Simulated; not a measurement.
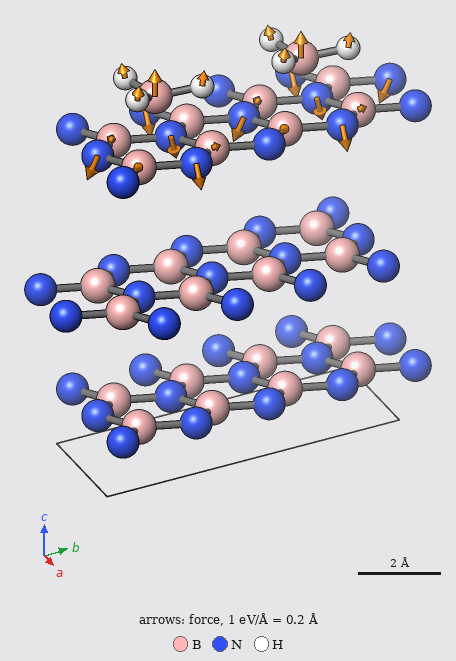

Starting geometry of a slab of composition B₁₃H₃N₁₂ (cut from the P6_3/mmc phase) with the computed forces as orange arrows. A ball-and-stick model of the 1 × 2 repeat of the cell, outlined in the plane, without the vacuum (origin shifted), seen slightly off an axis.

Case: BH3 put at a hollow B-N site. The slab is the (0 0 1) face of BN with BH3 on it. 8 atoms are held fixed.

All numbers below come from an electronic-structure code, DFT PBE+D3(BJ), scalar-relativistic, plane waves, PAW.

The input:
```yaml
crystal:
  lattice:
    - [5.0128762409, 0.0, 0.0]
    - [-2.5064381205, 4.3412781707, 0.0]
    - [0.0, 0.0, 25.8234900747]
  atoms:
    - { symbol: B, position: [0.1666666667, 0.3333333333, 0.3291576768] }
    - { symbol: B, position: [0.1666666667, 0.8333333333, 0.3291576768] }
    - { symbol: B, position: [0.6666666667, 0.3333333333, 0.3291576768] }
    - { symbol: B, position: [0.6666666667, 0.8333333333, 0.3291576768] }
    - { symbol: "N", position: [0.3333333333, 0.1666666667, 0.3291576768] }
    - { symbol: "N", position: [0.3333333333, 0.6666666667, 0.3291576768] }
    - { symbol: "N", position: [0.8333333333, 0.1666666667, 0.3291576768] }
    - { symbol: "N", position: [0.8333333333, 0.6666666667, 0.3291576768] }
    - { symbol: B, position: [0.3333333333, 0.1666666667, 0.4572745333] }
    - { symbol: B, position: [0.3333333333, 0.6666666667, 0.4572745333] }
    - { symbol: B, position: [0.8333333333, 0.1666666667, 0.4572745333] }
    - { symbol: B, position: [0.8333333333, 0.6666666667, 0.4572745333] }
    - { symbol: "N", position: [0.1666666667, 0.3333333333, 0.4572745333] }
    - { symbol: "N", position: [0.1666666667, 0.8333333333, 0.4572745333] }
    - { symbol: "N", position: [0.6666666667, 0.3333333333, 0.4572745333] }
    - { symbol: "N", position: [0.6666666667, 0.8333333333, 0.4572745333] }
    - { symbol: B, position: [0.1666666667, 0.3333333333, 0.5853913898] }
    - { symbol: B, position: [0.1666666667, 0.8333333333, 0.5853913898] }
    - { symbol: B, position: [0.6666666667, 0.3333333333, 0.5853913898] }
    - { symbol: B, position: [0.6666666667, 0.8333333333, 0.5853913898] }
    - { symbol: "N", position: [0.3333333333, 0.1666666667, 0.5853913898] }
    - { symbol: "N", position: [0.3333333333, 0.6666666667, 0.5853913898] }
    - { symbol: "N", position: [0.8333333333, 0.1666666667, 0.5853913898] }
    - { symbol: "N", position: [0.8333333333, 0.6666666667, 0.5853913898] }
    - { symbol: B, position: [1.0, 1.0, 0.640380084] }
    - { symbol: H, position: [0.7314514753, 0.8895035329, 0.6483821523] }
    - { symbol: H, position: [1.1104964671, 0.8419479424, 0.6483821523] }
    - { symbol: H, position: [1.1580520576, 1.2685485247, 0.6483821523] }
basis:
  ecutwfc: 420
kpoints:
  mp_grid: { grid: [6, 6, 1] }
hamiltonian:
  xc: pbe
  dispersion: d3bj
scf:
  occupations: { method: gaussian, width: 0.05 }
output:
  forces: true
  eigenvalues: true
  write_density: true
  write_potential: true
  elf: true
  volumetric_format: npy
relax:
  adjacent_minimum: "off"
  f_tol: 0.03
  max_steps: 70
  constraints: [{ sites: [0, 1, 2, 3, 4, 5, 6, 7] }]
efield:
  axis: 3
  dipole_correction: true
  ramp_width: 0.04
```

Run as
```bash
dft run input.yaml --threads 4 --pin off --max-ram 10240MiB --backend cpu --events-out ev --progress --plain --runs-dir out
```

Q: What follows when this structure is relaxed?

A: It isn't relaxed: the largest force vector, on B25, is 3.50 eV/Å. The final displacements follow the starting forces only in part (cosine between the two patterns 0.58). The atom that moves furthest is B25 (1.57 Å along the normal (+c)). Largest moves by element: B 1.57 Å, H 1.38 Å, N 0.03 Å. The cell stays as it was. Some distances before and after: B17–B25 2.027 → 3.302 Å, N21–B25 2.027 → 3.298 Å, B25–H26 1.190 → 1.198 Å. Among the angles between lasting bonds that change: H26–B25–H27 117.1° → 120.0°. Over 11 accepted moves (12 points after the start) the energy falls by 3.951 eV per cell of the calculation. The largest force component goes from 3.5 to 0.023 eV/Å. 1 step only repeated the SCF at the same geometry. Cost: 3.4 min on 4 threads of AMD EPYC 7R43 64-Core Processor (Zen 3), with other jobs on the host, peak memory 1.4 GiB.

Limits of the set-up: the periodic images lie only 5.0 Å apart, so the values are limited by the cell's size.
